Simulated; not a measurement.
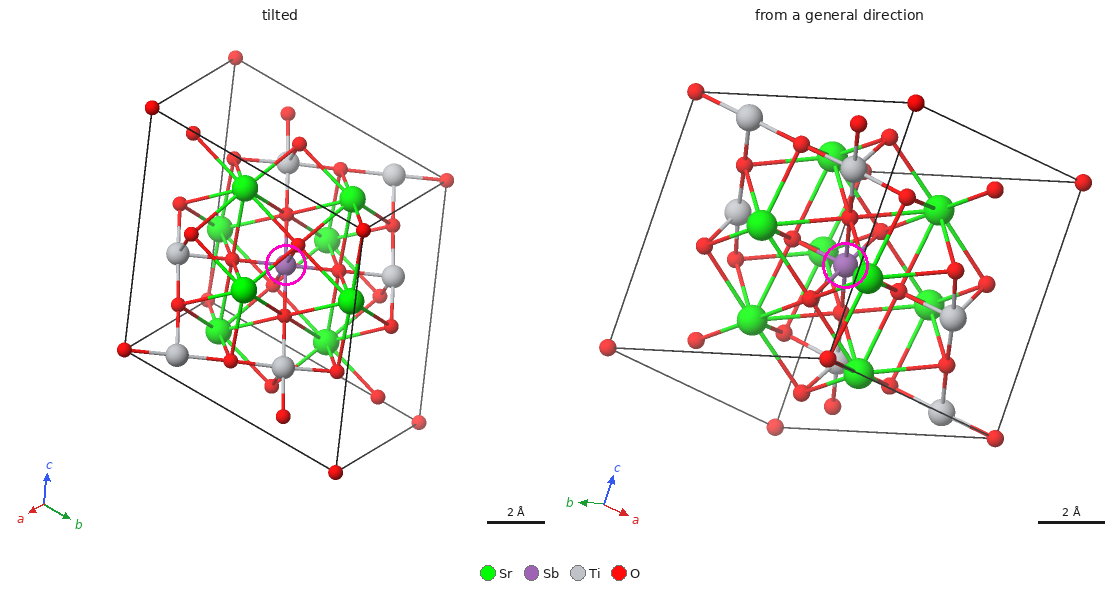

The crystal in a ball-and-stick representation, seen slightly off an axis and from a general direction. The supercell is outlined; an atom on or near a face, edge or corner is repeated at each equivalent position. The host is SrTiO3, in a cell of 35 sites, and the cell is neutral. A ring marks the defect's site.

> Describe the defect.

Antimony on a titanium site (a substitutional impurity). It is bonded to six O in an octahedral arrangement at about 2.0 Å.

The atoms were relaxed in the host's cell with the program, DFT PBEsol, scalar-relativistic, plane waves, PAW.

Time and hardware: the PBEsol relaxation behind this took 3 min of wall time on 8 threads of Arm Neoverse V2. Shared machine; development build.
